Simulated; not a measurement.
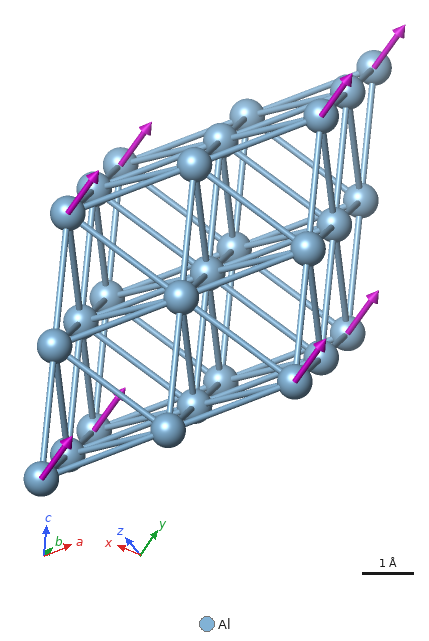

Solid Al (Fm-3m): Al1 (one in each cell of 8 atoms) is moved along Cartesian [0 1 0], all else fixed. The picture shows the reference cell. The purple arrows give the direction of positive displacement. The picture is a ball-and-stick view of the cell of the calculation, seen slightly off an axis.

Method: DFT PBE+D3(BJ), scalar-relativistic, plane waves, PAW. (plane-wave cutoff 420 eV; k-point mesh 14 × 14 × 14; occupations gaussian; smearing width 0.15 eV; no spin polarisation). Energies (free energies at the smearing named) are counted from the relaxed crystal.

```xyz
8
Lattice="-3.9827 3.9827 0.0000 -3.9827 0.0000 3.9827 0.0000 3.9827 3.9827" Properties=species:S:1:pos:R:3 pbc="T T T"
Al    0.0000    0.0000    0.0000
Al   -5.9741    1.9914    3.9827
Al   -5.9741    3.9827    1.9914
Al   -3.9827    5.9741    1.9914
Al   -3.9827    1.9914    1.9914
Al   -5.9741    3.9827    5.9741
Al   -5.9741    5.9741    3.9827
Al   -3.9827    3.9827    3.9827
```

Q: What energies does the calculation give (the displacement: −0.2000, −0.1333, −0.0667, 0.0000, 0.0333, 0.0667, 0.1000, 0.1333, 0.1667, 0.2000 Å)?

A:
```csv
displacement (Å),ΔE (meV/cell)
−0.2000,107.5
−0.1333,47.4
−0.0667,11.8
0.0000,0.0
0.0333,2.9
0.0667,11.8
0.1000,26.6
0.1333,47.4
0.1667,74.4
0.2000,107.5
```

Points that are alike by symmetry were computed once.

Of the computed points the lowest is at the displacement 0.00 Å, 0.0 meV/cell. The end points stand at 107.5 meV/cell (−0.20 Å) and 107.5 meV/cell (0.20 Å). A fit over the points gives a curvature at zero of about 5.3 eV/Å². The well is symmetric. At the highest point the shortest interatomic distance is 2.68 Å, against 2.82 Å in the reference. The distortion takes the space group from Fm-3m to I4mm.

Cost: 7 of the runs behind this (PBE+D3(BJ) single point; inputs of 8 atoms) took 4.5 to 16 s of wall time each (median 12 s), on one thread of AMD EPYC 9R45 (Zen 5). Launch command: `dft run input.yaml --threads 1 --pin off --max-ram 2560MiB --backend cpu --events-out ev --progress --plain --runs-dir out`. The hosts were shared, and the program was a development build.
